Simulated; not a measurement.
System: MoS₂, space group R3m (No. 160).

Structure:
```yaml
crystal:
  lattice:
    - [1.57647, 0.91018, 5.99653]
    - [-1.57647, 0.91018, 5.99653]
    - [0.00000, -1.82036, 5.99653]
  atoms:
    - { symbol: Mo, position: [0.00002, 0.00002, 0.00002] }
    - { symbol: S, position: [0.75356, 0.75356, 0.75356] }
    - { symbol: S, position: [0.57972, 0.57972, 0.57972] }
```

Displacement pattern for amplitude 1 (x, y, z for each atom, in the order of the cell):
```json
{"atom": "Mo1", "x": "0.00", "y": "0.00", "z": "0.00"}
{"atom": "S2", "x": "-0.71", "y": "-0.71", "z": "0.00"}
{"atom": "S3", "x": "0.71", "y": "0.71", "z": "0.00"}
```

Computed with an electronic-structure code: a normal mode of the cell frozen into a crystal at growing amplitude, by plane-wave density functional theory with PAW datasets, free energies less that of the undisturbed cell; scalar-relativistic. Level: PBE with D3(BJ), no spin polarisation.

wave cutoff 420 eV; k mesh 12×12×12; occupations Gaussian; smearing width 0.05 eV; k shift (0, 0, 0) (mesh steps); start relaxed.

Predict the energy change and force along the mode against mode amplitude. The mode amplitude takes the values −0.200, −0.150, −0.100, −0.050, 0.000, 0.050, 0.100, 0.150, 0.175, 0.200 Å.

The energy rises on both sides of the starting structure, which is therefore a minimum along this path. The energy change is 384.4 meV/cell at mode amplitude −0.200 Å and 380.6 meV/cell at 0.200 Å; the lowest computed point is at mode amplitude 0.000 Å (0.0 meV/cell), and no other minimum shows. The force along the mode falls from 3.83 eV/Å at mode amplitude −0.200 Å to −3.77 eV/Å at 0.200 Å, and changes sign near 0.000 Å. The harmonic force constant k (E = k x²/2 near the start) is 19.3 eV/Å². The phonon wavenumber is 286 cm⁻¹.

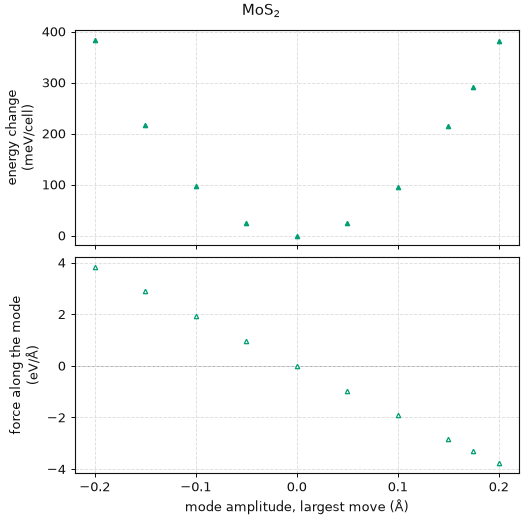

Run times: 10 of the runs behind this (PBE+D3(BJ) single point; inputs of 3 atoms) took 6.6 s to 1.8 min of wall time each (median 75 s), on 1 to 2 threads of Intel Xeon 6975P-C (Granite Rapids) or Intel Xeon at 2.5 GHz (Skylake/Cascade Lake). Launch command of the longest: `dft run input.yaml --threads 2 --pin off --max-ram 5120MiB --backend cpu --events-out ev --progress --plain --runs-dir out`. The hosts were shared, and the program was a development build.
